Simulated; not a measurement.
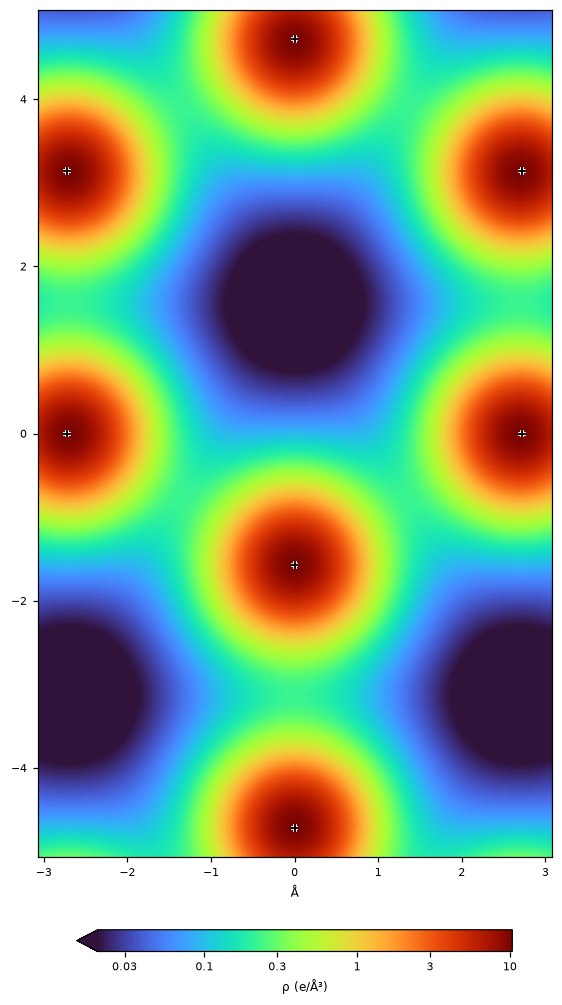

The valence pseudo-density on a plane through atoms (crosses mark nuclei in the plane).

The calculation used an electronic-structure code, DFT PBE, scalar-relativistic, plane waves, PAW.

Candidates:
A. Ge, a = 4.43 Å, b = 4.43 Å, c = 5.40 Å, α = 90.00°, β = 90.00°, γ = 120.00°. Space group P6₃/mmc.
B. C, a = 2.47 Å, b = 2.47 Å, c = 8.47 Å, α = 90.00°, β = 90.00°, γ = 120.00°. Space group P6₃/mmc; a cell that goes back to a database of computed crystals (as listed there, or changed since), not necessarily the ambient phase.
C. Pb, a = 5.45 Å, b = 5.45 Å, c = 6.24 Å, α = 90.00°, β = 90.00°, γ = 120.00°. Space group P6₃/mmc.

Q: Which system is this?

A: Candidate C: Pb on the (001) plane of the conventional cell, which holds Pb. Pb–Pb (3.14 Å): the density is about 0.22 e/Å³ at the midpoint.

Run times: 3 timed runs behind this (PBE cell relaxation; inputs of 4 atoms) took 20 s to 4.5 min of wall time each, on 1 to 4 threads of Arm Neoverse V1 or Intel Xeon Platinum 8259CL (Skylake/Cascade Lake). The hosts were shared, and the program was a development build.
